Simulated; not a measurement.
# Energy of MoS2 along a shift of atoms along one path

System: MoS2 (9 atoms in the cell).
Method: DFT r2SCAN, scalar-relativistic, plane waves, PAW, no spin polarisation.

The 6 runs differ only in the geometry, by a shift of atoms along one path in a fixed cell. The shift s is measured from run 4: S5 moves along the Cartesian direction (0.00, 0.00, 1.00), and S4, S6, S7, S8 and S9 with it in fixed proportion. The structure derives from a Materials Project entry.

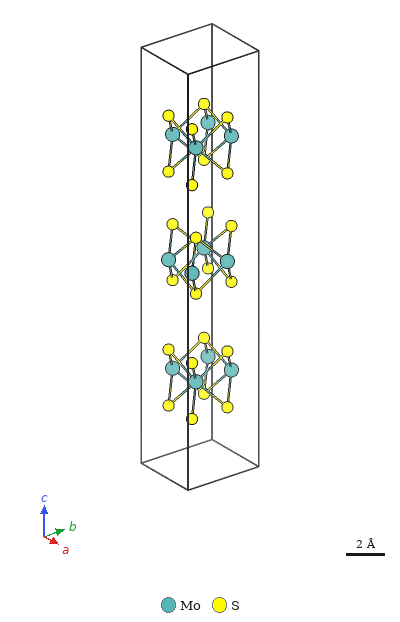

Figure 1. The structure of run 4 (ball-and-stick view of the 2 × 2 repeat of the cell, with the vacuum cut short, seen slightly off an axis). An atom can appear more than once, as a periodic image.

## Input of run 4
```yaml
crystal:
  lattice:
    - [3.1842713585, 0.0, 0.0]
    - [-1.5921356792, 2.757659889, 0.0]
    - [0.0, 0.0, 28.418814053]
  atoms:
    - { symbol: Mo, position: [0.6666666667, 0.3333333333, 0.0] }
    - { symbol: Mo, position: [0.3333333333, 0.6666666667, 0.7714360451] }
    - { symbol: Mo, position: [0.3333333333, 0.6666666667, 0.2285639549] }
    - { symbol: S, position: [0.3333333333, 0.6666666667, 0.0528780064] }
    - { symbol: S, position: [0.6666666667, 0.3333333333, 0.8243185203] }
    - { symbol: S, position: [0.6666666667, 0.3333333333, 0.2814202062] }
    - { symbol: S, position: [0.3333333333, 0.6666666667, 0.943603198] }
    - { symbol: S, position: [0.6666666667, 0.3333333333, 0.7150609982] }
    - { symbol: S, position: [0.6666666667, 0.3333333333, 0.1721626841] }
basis:
  ecutwfc: 500
kpoints:
  mp_grid: { grid: [12, 12, 1] }
hamiltonian:
  xc: r2scan
scf:
  occupations: { method: gaussian, width: 0.05 }
output:
  forces: true
  stress: true
  eigenvalues: true
```

Command:
```bash
dft run input.yaml --threads 2 --pin off --max-ram 5120MiB --backend cpu --events-out ev --progress --plain --runs-dir out
```

Run 5 differs from it as follows:
```diff
-    - { symbol: S, position: [0.3333333333, 0.6666666667, 0.0528780064] }
-    - { symbol: S, position: [0.6666666667, 0.3333333333, 0.8243185203] }
-    - { symbol: S, position: [0.6666666667, 0.3333333333, 0.2814202062] }
-    - { symbol: S, position: [0.3333333333, 0.6666666667, 0.943603198] }
-    - { symbol: S, position: [0.6666666667, 0.3333333333, 0.7150609982] }
-    - { symbol: S, position: [0.6666666667, 0.3333333333, 0.1721626841] }
+    - { symbol: S, position: [0.3333333333, 0.6666666667, 0.0537577053] }
+    - { symbol: S, position: [0.6666666667, 0.3333333333, 0.8251982192] }
+    - { symbol: S, position: [0.6666666667, 0.3333333333, 0.2822999051] }
+    - { symbol: S, position: [0.3333333333, 0.6666666667, 0.9444828969] }
+    - { symbol: S, position: [0.6666666667, 0.3333333333, 0.7159406971] }
+    - { symbol: S, position: [0.6666666667, 0.3333333333, 0.173042383] }
```

## Results, with one run withheld

```tsv
run	shift s of S5 (Å)	free energy per atom, from the lowest run given (meV)	pressure (GPa)	gap on the mesh (eV)	force along the path (eV/Å)
1	−0.1000	102.99	1.31	0.71	13.787
2	−0.0750	67.77	0.91	0.85	11.559
3	−0.0250	16.20	0.32	1.08	6.989
4	0.0000	0.00	0.14	1.16	4.669
5	0.0250	?	?	?	?
6	0.1500	38.81	0.58	0.97	−9.289
```

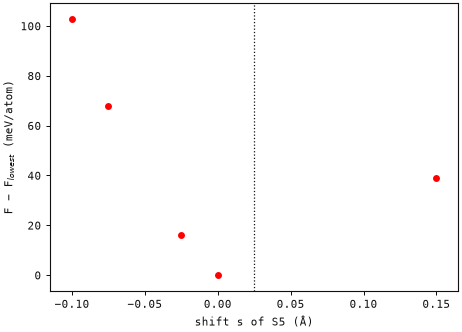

Figure 2. Free energy per atom of the runs given; the dotted line marks run 5.

Fit the runs given and predict run 5.

A cubic polynomial in the coordinate, fitted to the 5 runs given, misses them by at most 0.02 meV per atom. With x = s + 0.0100, it reads F = 5.7129 − 623.46 x + 5121.3 x² + 426.3 x³ (meV per atom). At run 5 it gives −9.82 meV per atom, and the run itself gives −9.73. The slope of the fit gives a force −dF/ds of 2.371 eV/Å along the path (summed over the atoms that move), and the printed forces give 2.337 eV/Å. The fit has its minimum at s = 0.0504 Å. The gap on the mesh lies between 0.71 eV (run 1) and 1.22 eV (run 5); run 5 has 1.22 eV. These are gaps of this functional on this mesh, which can miss the band edges; they aren't the measured gap.

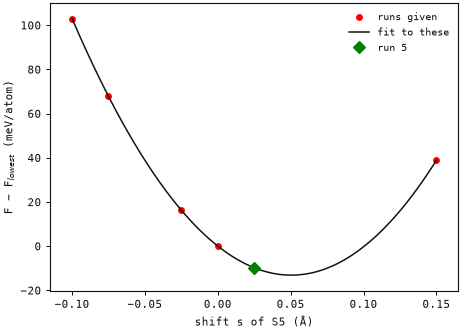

Figure 3. The fit and the withheld run.

## Output, shortened to warnings, some set-up lines, iterations and results (run 5)
```
Basis set: ecut = 500 eV, 6325 PW (Γ), exchange–correlation on 96×96×864 points (64 copies of the dense FFT grid, shifted against one another)
Symmetry: 6 space group operations
k-points: 19 of 144 (time reversal used)
Initial density: superposition of atomic densities (neutral atoms: chi_scale 0, normalization atom), corrected by the library's trained network
[...]
SCF iter   1: F=—  HF=-20346.284440 eV  |F-HF|=—  |Δ(HF+E_count)|=         —  Δρ=7.99e-3  dr2=2.16e-1  dr2_τ=1.53e-1  ethr=1.77e-3  ⟨swp⟩=9.4  Hψ=4362  notcnv=0
SCF iter   2: F=—  HF=-20346.405414 eV  |F-HF|=—  |Δ(HF+E_count)|=   1.21e-1  Δρ=4.24e-3  dr2=2.68e-2  dr2_τ=8.36e-3  ethr=2.77e-4  ⟨swp⟩=3.6  Hψ=1959  notcnv=0  defer=55
SCF iter   3: F=—  HF=-20346.410255 eV  |F-HF|=—  |Δ(HF+E_count)|=   4.84e-3  Δρ=2.52e-3  dr2=7.89e-3  dr2_τ=6.97e-4  ethr=3.44e-5  ⟨swp⟩=2.0  Hψ=1215  notcnv=0  defer=55
SCF iter   4: F=—  HF=-20346.414749 eV  |F-HF|=—  |Δ(HF+E_count)|=   4.49e-3  Δρ=1.07e-3  dr2=2.66e-3  dr2_τ=1.22e-4  ethr=1.01e-5  ⟨swp⟩=2.1  Hψ=1327  notcnv=0  defer=55
SCF iter   5: F=—  HF=-20346.415657 eV  |F-HF|=—  |Δ(HF+E_count)|=   9.08e-4  Δρ=2.26e-4  dr2=9.14e-5  dr2_τ=7.72e-6  ethr=3.41e-6  ⟨swp⟩=2.4  Hψ=1387  notcnv=0  defer=55
SCF iter   6: F=—  HF=-20346.415962 eV  |F-HF|=—  |Δ(HF+E_count)|=   3.05e-4  Δρ=5.25e-5  dr2=1.36e-5  dr2_τ=3.26e-7  ethr=1.17e-7  ⟨swp⟩=2.4  Hψ=1761  notcnv=0  defer=55
SCF iter   7: F=—  HF=-20346.415968 eV  |F-HF|=—  |Δ(HF+E_count)|=   6.41e-6  Δρ=2.85e-5  dr2=6.83e-6  dr2_τ=4.07e-7  ethr=1.74e-8  ⟨swp⟩=2.2  Hψ=1421  notcnv=0  defer=55
SCF iter   8: F=—  HF=-20346.415968 eV  |F-HF|=—  |Δ(HF+E_count)|=   5.20e-7  Δρ=9.05e-6  dr2=5.23e-7  dr2_τ=2.88e-8  ethr=8.75e-9  ⟨swp⟩=2.0  Hψ=1222  notcnv=0  defer=55
SCF iter   9: F=—  HF=-20346.415968 eV  |F-HF|=—  |Δ(HF+E_count)|=   6.21e-8  Δρ=5.55e-6  dr2=2.15e-7  dr2_τ=1.73e-8  ethr=1.28e-10  ⟨swp⟩=12.3  Hψ=4696  notcnv=0
SCF iter  10: F=-20346.415968 eV  HF=-20346.415968 eV  |F-HF|=4.65e-9  |Δ(HF+E_count)|=   9.99e-9  Δρ=1.59e-6  dr2=1.79e-8  dr2_τ=1.31e-9  ethr=1.28e-10  ⟨swp⟩=5.0  Hψ=3273  …
SCF 1 converged in 10 iterations: F = -20346.415968 eV  dr2 = 1.79e-8
SCF converged after 10 iterations
Free energy (F): -20346.415968 eV
Harris-Foulkes:  -20346.415968 eV  (|F-HF|=4.65e-9)
Internal energy: -20346.415968 eV  (E = F + TS)
E sigma→0 (E₀):  -20346.415968 eV
Fermi energy:    5.393064 eV
--- Per-component energies (eV) ---
  E_band       = -977.317594
  E_kinetic    = 1962.616558
  E_local      = -40457.632656  (includes V_loc(G=0)·N_el)
  E_nonlocal   = 595.198393
  E_hartree    = 19322.235335
  E_xc         = -1087.060031
  E_vxc        = -1337.205368  (∫ρ·V_xc dr)
  E_paw        = -13307.421628  (= ΣΔE_a)
  E_vpaw       = -462.331029  (= ΣTr[D̂ρ^β])
  E_aug_tail   = 0.000027  (compensation charges beyond the density's cutoff)
  E_vtau       = 77.552210  (kinetic-family band-sum trace: ∫τ·v_τ [+ j·A + Jᵃ·Aᵃ] dr)
  E_ewald      = 12626.970244
  E_core_change = -1.322212  (= ΣΔE_core)
  E_smearing   = -0.000000  (= −TS)
  E_closure    = -0.000000  (closes the sum)
  Σ components = -20346.415968   (vs F -20346.415968, Δ=0.00e0)
--- Forces (eV/Å), atoms counted from 1 ---
  atom   1  Mo    -0.00000000     0.00000000    -0.77719643
  atom   2  Mo    -0.00000000    -0.00000000    -0.78000161
  atom   3  Mo    -0.00000000    -0.00000000    -0.78030980
  atom   4  S      0.00000000     0.00000000     0.39951023
  atom   5  S      0.00000000    -0.00000000     0.39941474
  atom   6  S      0.00000000    -0.00000000     0.40165273
  atom   7  S      0.00000000     0.00000000     0.37767242
  atom   8  S      0.00000000    -0.00000000     0.38090341
  atom   9  S     -0.00000000    -0.00000000     0.37832141
  max |Σ_I F_I| component: 3.29e-5 eV/Å
--- Stress (GPa, compression-positive) ---
        0.027703       0.000000      -0.000000
        0.000000       0.027703       0.000000
       -0.000000       0.000000       0.023333
  P = ⅓ Tr σ = 0.0262 GPa (0.262 kbar)
```

Timing: 6 timed runs behind this (r2SCAN single point; inputs of 9 atoms) took 21 to 25 s of wall time each (median 23 s), on 2 threads of virtual AMD Turin (Zen 5). The hosts were shared, and the program was a development build.
